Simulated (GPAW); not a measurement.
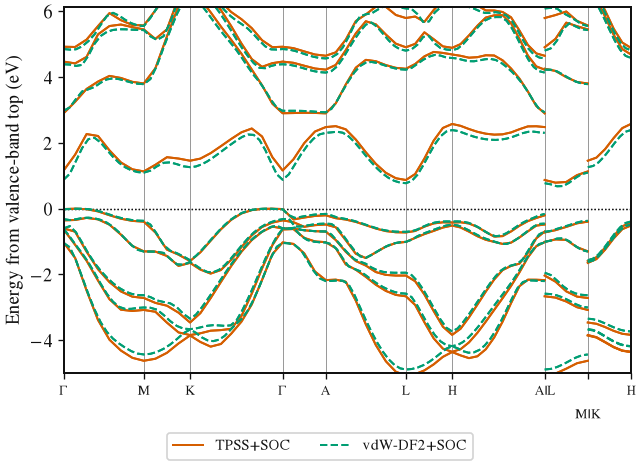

Band structures of CdI2-type SnSe2, space group P-3m1, 3 atoms in the cell (a = 3.811 Å, c = 6.136 Å (hexagonal axes)), by two methods on the same cell. Each is counted from its own valence-band top.

**How do the methods compare?**

TPSS+SOC gives a gap of 0.79 eV along the path and vdW-DF2+SOC gives a gap of 0.68 eV along the path.

Settings. TPSS+SOC: GPAW PAW data sets (gpaw-data 1.2.1), spin-orbit coupling, no magnetisation, 6×6×3 k mesh, 600 eV cutoff, Fermi-Dirac smearing of 0.05 eV (GPAW 26.7.0). vdW-DF2+SOC: GPAW PAW data sets (gpaw-data 1.2.1), spin-orbit coupling, no magnetisation, 6×6×3 k mesh, 600 eV cutoff, Fermi-Dirac smearing of 0.05 eV (GPAW 26.7.0).

Bands are joined in order of energy. Spin-orbit coupling was added after a scalar SCF, so levels and gaps hold it while energy, forces, pressure and moments don't. This program's spin-orbit splittings come out too wide for heavy elements. The PAW data sets were made with another functional. LDA, GGA and most meta-GGA functionals understate gaps. The cell is at 4 GPa in TPSS+SOC.

Wall-clock times with 3 atoms in the input: vdW-DF2 band structure, 2 min on one thread of Arm Neoverse V1; TPSS band structure, 2.3 min on one thread of AMD EPYC 9R14 (Zen 4). Each time covers all that its run computed. The hosts were shared, so the times are rough.
